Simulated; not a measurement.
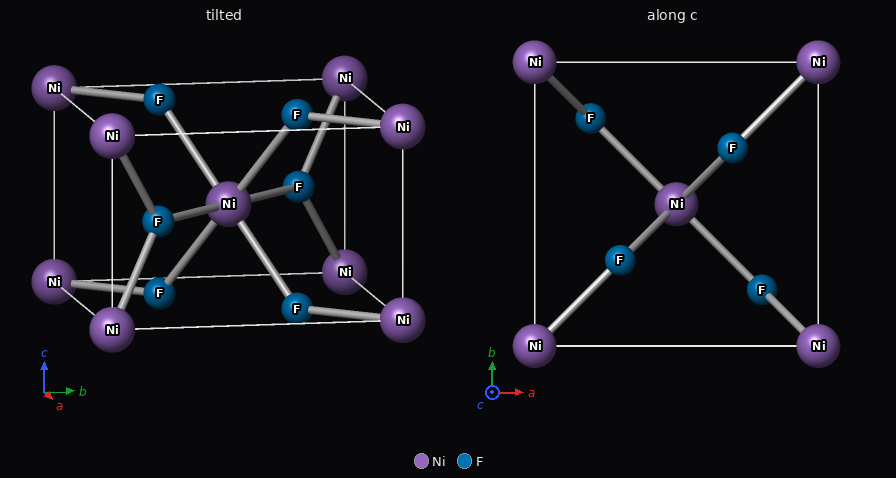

We look at a ball-and-stick model of the crystal slightly off an axis and along the c axis. The edges of the conventional unit cell are marked. Cell: a = 4.63 Å, b = 4.63 Å, c = 3.07 Å, α = 90.00°, β = 90.00°, γ = 90.00°.

The structure is a structure as deposited in the Crystallography Open Database, scaled to 98.7 % of the listed volume; no relaxation was done. An electronic-structure calculation with the program was run on it.

Explain the picture.

Formula: NiF₂. The atoms follow space group P4_2/mnm (No. 136); the Bravais lattice is primitive tetragonal. The structure is of the kind named rutile. Counting shared atoms by their share gives 2 Ni, 4 F, or 6 atoms. Each Ni has six F in a distorted octahedral arrangement at about 2.0 Å. About every F there are three Ni at about 2.0 Å. The bonds build a three-dimensional framework.

Computational set-up: unnamed code, DFT, PAW plane waves, r2SCAN, E_cut = 500 eV, k-points about 0.34 Å⁻¹ apart, cold smearing of 0.041 eV, collinear spins.

Which atoms carry magnetic moments in this run, and how do they order?

The state reached is antiferromagnetic. Sizes: Ni 1.7 μB; net moment 0.0 μB in the run's cell of 12 atoms.

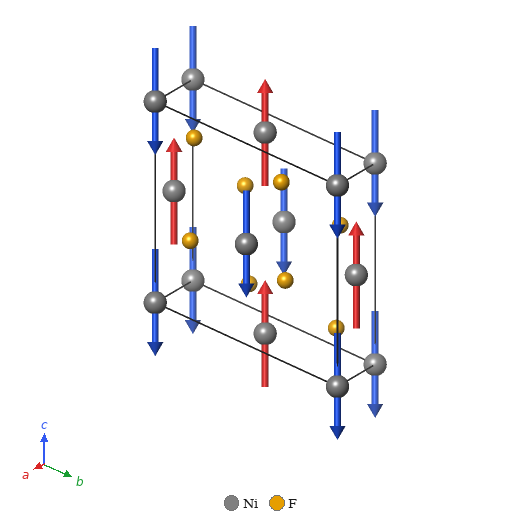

Site moments above 0.25 μB as arrows, small induced ones on non-metal atoms left out (red along the largest or up, blue against, purple across). The run's cell of 12 atoms is drawn in a reduced setting, so axes and origin can differ from the first picture.

What does the calculation say: metal or gapped?

An insulator at this level, with a gap of 3.05 eV on the k-mesh.

What does a Bader analysis give?

Ni +1.48 e; F -0.74 e.

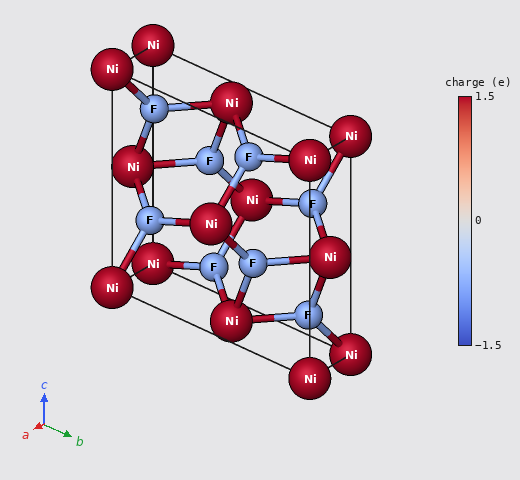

The atoms coloured by those charges. The run's cell of 12 atoms is drawn in a reduced setting, so axes and origin can differ from the first picture.

Do the forces and the stress vanish for this geometry?

No. The largest force is 0.09 eV/Å, on F. The pressure is 0.5 GPa. The stress isn't hydrostatic: its largest component is 0.8 GPa in size.

Time and hardware: the run behind this (12 atoms in its input) needed 3.6 min (wall time) on 2 threads (processor not recorded). The program was a development build.
